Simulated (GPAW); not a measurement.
# BN in GPAW: notebook

The runs below take BN through single point, with PBE.

All numbers are computed with GPAW 26.7.0; they aren't measurements. Logs are shortened: lines on timing, memory, paths and dates and some standing lists are left out, and cuts for length are marked. The log counts tension as positive stress, the text compression.

## 1. The cell of the first run

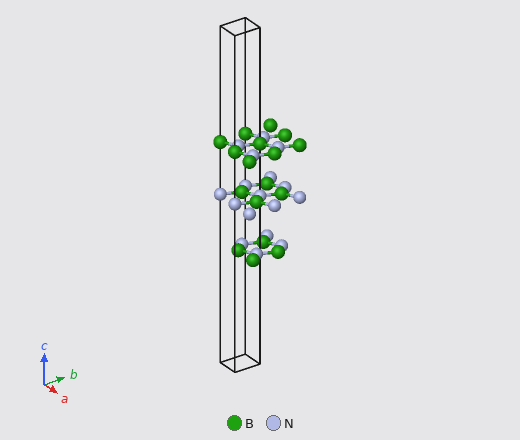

The structure, seen slightly off an axis (boron green, nitrogen light blue).

## 2. Single point, PBE (the (0 0 1) slab of BN, cut from the database cell, not relaxed)

run.py reads:

```python
import numpy as np
from ase import Atoms
from ase.dft.bandgap import bandgap
from ase.io import write
from gpaw import GPAW, PW

atoms = Atoms(['B', 'N', 'B', 'N', 'B', 'N'],
              cell=[[2.5022435664, 0, 0.0],
                    [-1.2511217833, 2.167006495, 0.0],
                    [0.0, 0.0, 21.748325]],
              scaled_positions=[[0.6666666667, 0.3333333333, 0.3448541439],
                                [0.3333333333, 0.6666666667, 0.34496708],
                                [0.3333333333, 0.6666666667, 0.4999435314],
                                [0.0, 0.0, 0.5000564675],
                                [0.0, 0.0, 0.6550329189],
                                [0.6666666666, 0.3333333334, 0.655145855]],
              pbc=True)
atoms.pbc = (True, True, False)

calc = GPAW(mode=PW(600),
            xc='PBE',
            kpts={'size': (12, 12, 1), 'gamma': True},
            occupations={'name': 'fermi-dirac', 'width': 0.05},
            nbands=25,
            convergence={'density': 1e-05, 'energy': 1e-05},
            maxiter=150,
            poissonsolver={'dipolelayer': 'xy'},
            txt='gpaw.txt')
atoms.calc = calc
energy = atoms.get_potential_energy()
forces = atoms.get_forces()
calc.write('gs.gpw')
write('result.traj', atoms)
print(f'Energy: {energy:.6f} eV')
print('Forces (eV/A):')
print(forces.round(4))
print('Fermi level:', round(calc.get_fermi_level(), 4), 'eV')
print(f'Gap: {bandgap(calc)[0]:.4f} eV, direct: {bandgap(calc, direct=True)[0]:.4f} eV')

v = calc.get_electrostatic_potential().mean(axis=(0, 1))
z = np.arange(len(v)) * atoms.cell[2, 2] / len(v)
ef = calc.get_fermi_level()
np.savetxt('planar.dat', np.c_[z, v], fmt='%.4f')
below, above = np.interp([1.5, atoms.cell[2, 2] - 1.5], z, v) - ef
print(f'Work functions: bottom {below:.4f} eV, top {above:.4f} eV')
print('Dipole moment:', *calc.get_dipole_moment().round(5), 'e A')
```

Potentials or basis: GPAW PAW data sets (gpaw-data 1.2.1), pw.

Started as:

```sh
> OMP_NUM_THREADS=1 python run.py
```

gpaw.txt:

```text
__  _  _
 | _ |_)|_||  |
 |__||  | ||/\| - 26.7.0

Input parameters:
  mode=PW(ecut=600.0),
  convergence={'density': 1e-05, 'energy': 1e-05},
  kpts=MonkhorstPack(size=(12, 12, 1), gamma=True),
  maxiter=150,
  nbands=25,
  occupations=Occupations(name='fermi-dirac', width=0.05),
  poissonsolver=PoissonSolver(dipolelayer='xy'),
  xc=XC(name='PBE')

Diagonalizing LCAO Hamiltonian
Converting LCAO to pw mode

       B   N

       NB

        N  B

Atoms  # Å, Bohr magnetons
|   | symbol |         x |        y |         z |    initial magnetic moments |
|---|--------|-----------|----------|-----------|-----------------------------|
| 0 |      B |  1.251122 | 0.722335 |  7.500000 | ( 0.0000,  0.0000,  0.0000) |
| 1 |      N | -0.000000 | 1.444671 |  7.502456 | ( 0.0000,  0.0000,  0.0000) |
| 2 |      B | -0.000000 | 1.444671 | 10.872934 | ( 0.0000,  0.0000,  0.0000) |
| 3 |      N |  0.000000 | 0.000000 | 10.875391 | ( 0.0000,  0.0000,  0.0000) |
| 4 |      B |  0.000000 | 0.000000 | 14.245869 | ( 0.0000,  0.0000,  0.0000) |
| 5 |      N |  1.251122 | 0.722335 | 14.248325 | ( 0.0000,  0.0000,  0.0000) |

Unit cell  # Å
| periodic |         x |        y |         z |   lengths |     angles |
|----------|-----------|----------|-----------|-----------|------------|
|      yes |  2.502244 | 0.000000 |  0.000000 |  2.502244 |  90.000000 |
|      yes | -1.251122 | 2.167006 |  0.000000 |  2.502244 |  90.000000 |
|       no |  0.000000 | 0.000000 | 21.748325 | 21.748325 | 120.000000 |

Number of symmetries: 6
Symmetry operations  # r_c * U_cc + t_c -> r_c
|   | kind |            matrix            |
|---|------|------------------------------|
| 0 |  σ   |  1, 1, 0,  0,-1, 0,  0, 0, 1 |
| 1 |  E   |  1, 0, 0,  0, 1, 0,  0, 0, 1 |
| 2 |  C3  |  0, 1, 0, -1,-1, 0,  0, 0, 1 |
| 3 |  σ   |  0,-1, 0, -1, 0, 0,  0, 0, 1 |
| 4 |  σ   | -1, 0, 0,  1, 1, 0,  0, 0, 1 |
| 5 |  C3  | -1,-1, 0,  1, 0, 0,  0, 0, 1 |

BZ-sampling:
  Number of BZ points: 144
  Number of IBZ points: 19

  Monkhorst-Pack size: [12, 12, 1]
  Monkhorst-Pack shift: [0.041666666666666664, 0.041666666666666664, 0.0]

K-points  # in reciprocal-cell coordinates
|     |                                coordinates |     weight |
|-----|--------------------------------------------|------------|
|   0 | ( -0.00000000,  -0.00000000,   0.00000000) | 0.00694444 |
|   1 | (  0.08333333,  -0.00000000,   0.00000000) | 0.04166667 |
|   2 | (  0.16666667,  -0.08333333,   0.00000000) | 0.04166667 |
|   3 | (  0.16666667,  -0.00000000,   0.00000000) | 0.04166667 |
|   4 | (  0.25000000,  -0.08333333,   0.00000000) | 0.08333333 |
|   5 | (  0.25000000,  -0.00000000,   0.00000000) | 0.04166667 |
|   6 | (  0.33333333,  -0.16666667,   0.00000000) | 0.04166667 |
|   7 | (  0.33333333,  -0.08333333,   0.00000000) | 0.08333333 |
|   8 | (  0.33333333,  -0.00000000,   0.00000000) | 0.04166667 |
|   9 | (  0.33333333,   0.33333333,   0.00000000) | 0.01388889 |
| ... |                                            |            |
|  18 | (  0.50000000,   0.50000000,   0.00000000) | 0.02083333 |

Plane wave coefficients: 3999
Cutoff: 600.0 eV

Spin-components: 1 (collinear spins)
Bands:           25
Projectors:      30
Spin-degeneracy: 2
Datatype:        complex128

Parallelization:
  kpt:    1
  domain: 1
  band:   1

Density:
  Valence electrons: 24.0
  Components: 1
  Grid points: [ 15  15 125]
  Charge: 0.0  # |e|

Potential:
  Grid points: [ 15  15 125]

species:
  B:
    name:    Boron
    Z:       5.0
    valence: 3
    core:    2
    charge:  0.0  # [|e|]
    compensation charges:
      type: gauss
      rc: 0.20  # [Å]
      lmax: 2
    cutoffs:
      filter: 1.14  # [Å]
      core: 1.38  # [Å]
    projectors
    | kind |    occ | energy [eV] | rcut [Å] |
    |------|--------|-------------|----------|
    |   2s |  2.000 |      -9.443 |    0.635 |
    |   2p |  1.000 |      -3.606 |    0.635 |
    |    s |        |      17.768 |    0.635 |
    |    p |        |      23.605 |    0.635 |
    |    d |        |       0.000 |    0.635 |

    Using partial waves for B as LCAO basis

  N:
    name:    Nitrogen
    Z:       7.0
    valence: 5
    core:    2
    charge:  0.0  # [|e|]
    compensation charges:
      type: gauss
      rc: 0.18  # [Å]
      lmax: 2
    cutoffs:
      filter: 1.11  # [Å]
      core: 0.96  # [Å]
    projectors
    | kind |    occ | energy [eV] | rcut [Å] |
    |------|--------|-------------|----------|
    |   2s |  2.000 |     -18.583 |    0.603 |
    |   2p |  3.000 |      -7.089 |    0.529 |
    |    s |        |       8.629 |    0.603 |
    |    p |        |      20.123 |    0.529 |
    |    d |        |       0.000 |    0.577 |

    Using partial waves for N as LCAO basis

Reference energy: -6453.633214  # eV

eigensolver:
  PPCG
  Converge bands: occupied
  niter=2

density mixing:
  MSR1-Mixer
  Pratt-step length: 0.05
  Maximum mixing coefficient: 0.75
  Old densities: 10
  SVD Regularization: 0.005
  Good broyden scale: 1.0
  Trust region scale: 1.0
  Backstep threshold: 4.0
  History deletion threshold: 6.0
  Fourier metric: weight=20.0, sigma=0.015

occupation numbers:
  Fermi-Dirac:
    width: 0.0500  # eV

<gpaw.new.pw.poisson.DipoleLayerPWPoissonSolver object>
xc functional:
  name: PBE with 2 nearest neighbor stencil

convergence criteria:
- Maximum integral of absolute [dens]ity change: 1e-05 electrons / valence electron
- Maximum [total energy] change in last 3 cyles: 1e-05 eV / valence electron
- Maximum integral of absolute [eigenst]ate change: 4e-08 eV^2 / valence electron
maximum number of iterations: 150

SCF iterations
|iter     | |      energy | eigst |  dens |
|---------|-|-------------|-------|-------|
|iter:   1| |  -57.037552 | +0.47 |       |
|iter:   2| |  -56.108651 | -1.12 | -0.65 |
|iter:   3| |  -52.440219 | -0.67 | -0.69 |
|iter:   4| |  -52.371748 | -1.95 | -1.32 |
|iter:   5| |  -52.369944 | -2.80 | -1.69 |
|iter:   6| |  -52.370641 | -3.89 | -2.29 |
|iter:   7| |  -52.370557 | -4.92 | -3.03 |
|iter:   8| |  -52.370558c| -6.06 | -3.60 |
|iter:   9| |  -52.370558c| -6.97 | -4.04 |
|iter:  10| |  -52.370558c| -8.03c| -4.38 |
|iter:  11| |  -52.370558c| -8.41c| -5.30c|

Converged in 11 steps
Energy contributions relative to reference atoms: (reference = -6453.633214)

Energy contributions:
  Kinetic:          50.225554
  Coulomb:         -50.192220
  Zero:             -0.007642
  External:          0.000000
  Xc:              -52.396251
  Entropy:          -0.000000
  Spinorbit:         0.000000
  ----------------------------
  Free energy:     -52.370558
  Extrapolated:    -52.370558

dipole moment: (-5.005959, -8.701659, -0.007638)  # |e|*Ang

Fermi level: -0.203
Eigenvalues  # (at kpt = [-0.000, -0.000, 0.000])
| band index |      eig [eV] | occ [0-2] |
|------------|---------------|-----------|
|          0 |       -19.150 |     2.000 |
|        ... |               |           |
|          4 |        -6.577 |     2.000 |
|          5 |        -5.850 |     2.000 |
|          6 |        -2.737 |     2.000 |
|          7 |        -2.737 |     2.000 |
|          8 |        -2.633 |     2.000 |
|          9 |        -2.633 |     2.000 |
[... 8 lines left out ...]
|         18 |         7.886 |     0.000 |
|         19 |         9.746 |     0.000 |
|        ... |               |           |
|         24 |        10.448 |     0.000 |

Gap: 4.303 eV
Transition (v -> c):
  (s=0, k=9, n=11, [0.33, 0.33, 0.00]) -> (s=0, k=18, n=12, [0.50, 0.50, 0.00])
Direct/indirect transitions are different
Direct gap: 4.425 eV
Transition at: (s=0, k=9, n=11, [0.33, 0.33, 0.00])
vacuum-level: 4.534  # V
Workfunctions: 4.864, 4.609 eV (top, bottom)

Forces  # eV/Ang
|       x |       y |        z |
|---------|---------|----------|
| 0.00000 | 0.00000 |  0.00202 |  # B    0
| 0.00000 | 0.00000 | -0.10635 |  # N    1
| 0.00000 | 0.00000 |  0.02690 |  # B    2
| 0.00000 | 0.00000 | -0.02600 |  # N    3
| 0.00000 | 0.00000 |  0.05989 |  # B    4
| 0.00000 | 0.00000 |  0.04298 |  # N    5

# Writing to gs.gpw (mode='')
```

It took 34 s on 1 thread of Intel Xeon Platinum 8259CL at 2.50GHz (Skylake/Cascade Lake), shared host; peak memory 0.21 GiB.

What came out:

* Free energy: -52.3706 eV
* Largest force: 0.106 eV/Å
* Band gap on the k mesh: 4.30 eV, indirect (least direct gap 4.43 eV)
* Dipole across the slab: -0.01 e·Å
* Ionisation potential of the upper face: 5.85 eV
* Electron affinity of the upper face: 1.55 eV
* Work function of the upper face: 4.86 eV
* Work function of the lower face: 4.61 eV

Forces in eV/Å, atoms in the order of the input:
```
B    0.000  0.000  0.002
N    0.000  0.000 -0.106
B    0.000  0.000  0.027
N    0.000  0.000 -0.026
B    0.000  0.000  0.060
N    0.000  0.000  0.043
```

Levels at points of the mesh, in eV from the valence-band top:
```
           k point  band 8  band 9  band 10  band 11  band 12  band 13  band 14  band 15  band 16  band 17
(0.00, 0.00, 0.00)   -1.55   -1.45    -1.45    -1.32    -1.32     4.66     5.05     5.71     6.70     7.05
(0.50, 0.50, 0.00)   -4.25   -4.12    -1.28    -1.05    -0.81     4.30     4.74     5.07     9.58     9.70
```

Caveat: the Fermi level lies in a gap; these data sets are soft for forces on short bonds.

## 3. Single point, PBE (the (0 0 1) slab of BN, cut from the database cell, not relaxed)

run.py, as its differences from that of step 2:

```diff
@@ -6,12 +6,14 @@
 
-atoms = Atoms(['B', 'N', 'B', 'N', 'B', 'N'],
+atoms = Atoms(['B', 'N', 'B', 'N', 'B', 'N', 'B', 'N'],
               cell=[[2.5022435664, 0, 0.0],
                     [-1.2511217833, 2.167006495, 0.0],
-                    [0.0, 0.0, 21.748325]],
-              scaled_positions=[[0.6666666667, 0.3333333333, 0.3448541439],
-                                [0.3333333333, 0.6666666667, 0.34496708],
-                                [0.3333333333, 0.6666666667, 0.4999435314],
-                                [0.0, 0.0, 0.5000564675],
-                                [0.0, 0.0, 0.6550329189],
-                                [0.6666666666, 0.3333333334, 0.655145855]],
+                    [0.0, 0.0, 25.121259]],
+              scaled_positions=[[0.6666666667, 0.3333333333, 0.2985519157],
+                                [0.3333333333, 0.6666666667, 0.2986496883],
+                                [0.3333333333, 0.6666666667, 0.4328180528],
+                                [0.0, 0.0, 0.4329158254],
+                                [0.0, 0.0, 0.5670841898],
+                                [0.6666666666, 0.3333333334, 0.5671819624],
+                                [0.6666666666, 0.3333333334, 0.7013503268],
+                                [0.3333333333, 0.6666666667, 0.7014480994]],
               pbc=True)
@@ -23,3 +25,3 @@
             occupations={'name': 'fermi-dirac', 'width': 0.05},
-            nbands=25,
+            nbands=32,
             convergence={'density': 1e-05, 'energy': 1e-05},
```

Potentials or basis: GPAW PAW data sets (gpaw-data 1.2.1), pw.

Started as:

```sh
> OMP_NUM_THREADS=1 python run.py
```

Wall time 50 s (1 thread of Intel Xeon Platinum 8259CL at 2.50GHz (Skylake/Cascade Lake), shared host); peak memory 0.24 GiB.

The run converged. Its results:

* Free energy: -69.8186 eV
* Largest force: 0.086 eV/Å
* Band gap on the k mesh: 4.16 eV, indirect (least direct gap 4.30 eV)
* Dipole across the slab: -0.01 e·Å
* Ionisation potential of the upper face: 5.85 eV
* Electron affinity of the upper face: 1.69 eV
* Work function of the upper face: 4.85 eV
* Work function of the lower face: 4.48 eV

Forces in eV/Å, atoms in the order of the input:
```
B    0.000  0.000  0.003
N    0.000  0.000 -0.086
B    0.000  0.000  0.027
N    0.000  0.000 -0.043
B    0.000  0.000  0.029
N    0.000  0.000 -0.013
B    0.000  0.000  0.060
N    0.000  0.000  0.022
```

Levels at points of the mesh, in eV from the valence-band top:
| k point | band 14 | band 15 | band 16 | band 17 | band 18 | band 19 |
| --- | --- | --- | --- | --- | --- | --- |
| (0.00, 0.00, 0.00) | -1.45 | -1.32 | -1.32 | 4.57 | 4.96 | 5.55 |
| (0.50, 0.50, 0.00) | -1.22 | -1.03 | -0.81 | 4.16 | 4.51 | 4.83 |

Caveat: the Fermi level lies in a gap; these data sets are soft for forces on short bonds.
